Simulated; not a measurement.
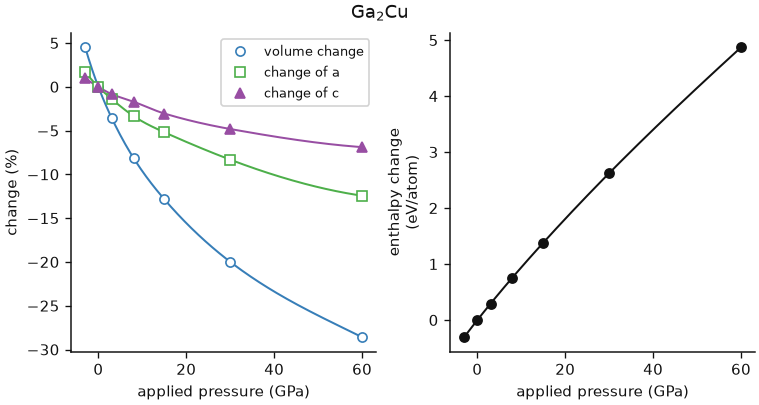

**Figure.** Volume change, change of a, change of c and enthalpy change against applied pressure for Ga₂Cu, space group P4/mmm (No. 123).

The change of b equals the change of a.

The volume change falls from 4.52 % at applied pressure −3 GPa to −28.58 % at 60 GPa. The change of a falls from 1.73 % at applied pressure −3 GPa to −12.43 % at 60 GPa. The change of c falls from 0.99 % at applied pressure −3 GPa to −6.88 % at 60 GPa. The enthalpy change rises from −0.30 eV/atom at applied pressure −3 GPa to 4.87 eV/atom at 60 GPa. The solid is metallic at every point.

How it was computed, with an electronic-structure code: volume, enthalpy and cell of a crystal along a series of hydrostatic pressures at zero temperature, keeping its symmetry; changes are against the given cell; the k mesh follows the cell and the gap; plane waves with PAW datasets, Γ-centred k mesh; energies extrapolated to zero smearing. Level: PBE, no spin polarisation.

wave cutoff 420 eV; occupations Gaussian; k mesh at zero pressure 14×14×8; smearing width at zero pressure 0.1 eV.

Cell as given: a = 2.860 Å, b = 2.860 Å, c = 5.845 Å, α = 90.00°, β = 90.00°, γ = 90.00°; 3 atoms.

Keep in mind: far from the equilibrium volume.

Cost: 7 timed runs behind this (inputs of 3 atoms) needed 37 s to 2.5 min of wall time each (median 1.8 min), on one thread of Intel Xeon Platinum 8488C (Sapphire Rapids), where recorded. For example: PBE cell relaxation, 37 s. Some hosts were shared with other jobs. The program was a development build.
